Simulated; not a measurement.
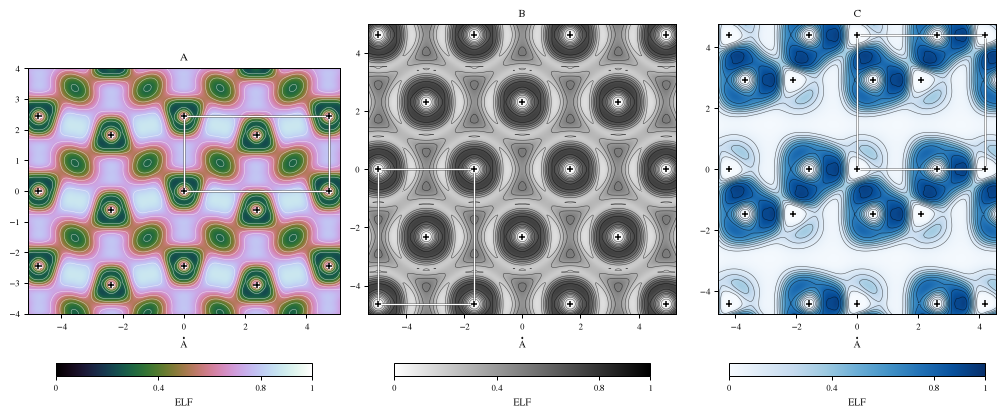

The electron localisation function of 3 systems, each on a plane through atoms (crosses mark nuclei in the plane).

Method: DFT r2SCAN, scalar-relativistic, plane waves, PAW.

System 1: Si, the (100) plane of the conventional cell. Space group I4₁/amd; a structure from a database of computed crystals, not necessarily the ambient phase; changed on purpose from its base cell (strain +0.000 along x and y, -0.080 along z, atoms carried along); computed pressure about 14 GPa in this cell.

```
Si
1.0
     4.74274    0.00000    0.00000
     0.00000    4.74274    0.00000
     0.00000    0.00000    2.44585
Si
4
Direct
  0.50000 0.00000 0.25000
  0.00000 0.50000 0.75000
  0.00000 0.00000 0.50000
  0.50000 0.50000 0.00000
```

System 2: Ta, the (101) plane of the conventional cell. Space group I4/mmm; changed on purpose from its base cell (strain +0.000 along x and y, -0.015 along z, atoms carried along); computed pressure about 4 GPa in this cell; computed without spin polarisation.

System 3: BN, the (110) plane of the conventional cell. Space group P6₃mc; a cell that goes back to a database of computed crystals (as listed there, or changed since), not necessarily the ambient phase.

```yaml
crystal:
  lattice:
    - [2.54397, 0.00000, 0.00000]
    - [-1.27198, 2.20314, 0.00000]
    - [0.00000, 0.00000, 4.20774]
  atoms:
    - { symbol: B, position: [0.66667, 0.33333, 0.99980] }
    - { symbol: B, position: [0.33333, 0.66667, 0.49980] }
    - { symbol: N, position: [0.66667, 0.33333, 0.62520] }
    - { symbol: N, position: [0.33333, 0.66667, 0.12520] }
```

Which map belongs to which system?

Answer. Panel A is system 1, Si: the plane holds Si. Si–Si (2.45 Å): the ELF peaks at about 0.80 between the atoms. Panel B is system 2, Ta: the plane holds Ta. Ta–Ta (2.85 Å): the ELF is about 0.30 at the midpoint (no localised pair shows between them). Panel C is system 3, BN: the plane holds B and N. B–N (1.56 Å): the ELF peaks at about 0.95 between the atoms, as expected for a polar covalent bond.

Wall time of the runs: r2SCAN cell relaxation (4 atoms), 15 s on one thread of Intel Xeon 6975P-C (Granite Rapids); r2SCAN single point (2 runs), 44 to 52 s each on one thread of Intel Xeon at 2.5 GHz (Skylake/Cascade Lake). Launch command: `dft run input.yaml --threads 1 --pin off --max-ram 2560MiB --backend cpu --events-out ev --progress --plain --runs-dir out`. This isn't a like-for-like benchmark. The hosts were shared, and the program was a development build.
